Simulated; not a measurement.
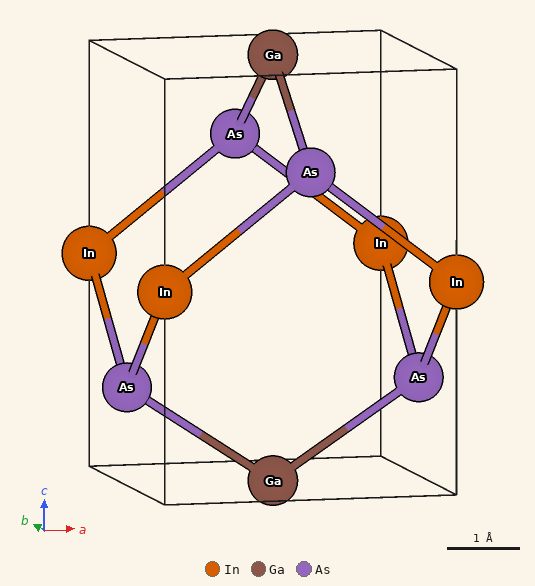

A ball-and-stick rendering, viewed slightly off an axis. The edges of the simulation cell are marked.

```
CELL_PARAMETERS angstrom
4.20908 0.00000 0.00000
0.00000 4.20908 0.00000
0.00000 0.00000 5.99974
ATOMIC_POSITIONS crystal
In 0.00000 0.00000 0.50000
Ga 0.50000 0.50000 0.00000
As 0.50000 0.00000 0.76927
As 0.00000 0.50000 0.23073
```

Computational set-up: DFT r2SCAN, scalar-relativistic, plane waves, PAW, a cutoff energy of 500 eV, k-point mesh 10×10×8, Gaussian smearing of 0.1 eV, no spin polarisation.

> Give the Bader charge of each element.

In +0.82 e; Ga +0.76 e; As -0.79 e.

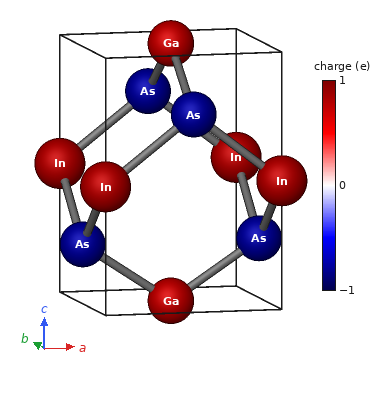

The atoms coloured by those charges.

The cell started as a structure listed in the Materials Project. Earlier steps of the study may have refined or changed the cell and positions. It was run through an electronic-structure code as a DFT input.
